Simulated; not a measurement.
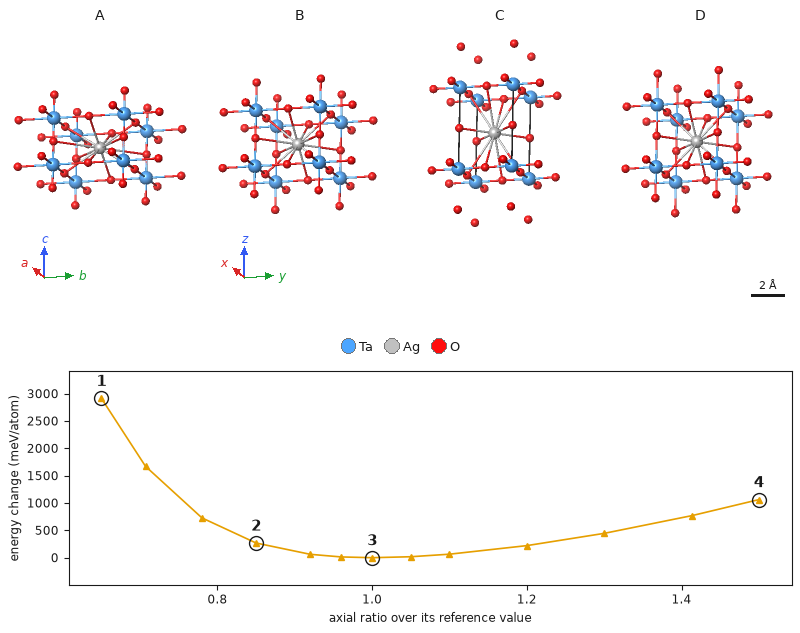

A crystal of TaAgO$_{3}$ (Pm-3m): the ratio of the cell's length along z to its lengths across, counted as 1 for the reference, is changed at fixed volume (a tetragonal or Bain path), with the atoms kept at their fractional coordinates. x, y and z are the Cartesian axes of the input. The frames are shuffled; the numbered points of the plot belong to them. A ball-and-stick model of the cell of the calculation, seen along the a axis, with a slight tilt.

Theory: DFT PBEsol, scalar-relativistic, plane waves, PAW. Settings: plane-wave cutoff 420 eV; k-point mesh 8 × 8 × 8; occupations gaussian; smearing width 0.05 eV; no spin polarisation. Energies (free energies at the smearing named) are counted from the cell as listed in its source, which wasn't relaxed.

**Match the frames to the points.**

Point 1 is frame A (the relative ratio 0.65, 2914 meV/atom); 2 is frame B (the relative ratio 0.85, 268 meV/atom); 3 is frame D (the relative ratio 1.00, 0 meV/atom); 4 is frame C (the relative ratio 1.50, 1062 meV/atom). The lowest computed point lies at the relative ratio 1.00 (0 meV/atom). The end points stand at 2914 meV/atom (0.65) and 1062 meV/atom (1.50). The unrelaxed reference is under a pressure of −7.4 GPa. The distortion takes the space group from Pm-3m to P4/mmm. At the relative ratio 1.50 the cell of the drawing goes a 3.999 → 3.494 Å, b 3.999 → 3.494 Å, c 3.999 → 5.241 Å. The band gap on the mesh, 1.57 eV in the reference, closes at 0.65, 1.30, 1.414, 1.50.

Time and hardware: 13 of the runs behind this (PBEsol single point; inputs of 5 atoms) took 2 to 4.4 s of wall time each (median 3.6 s), on one thread (processor not recorded). The program was a development build.
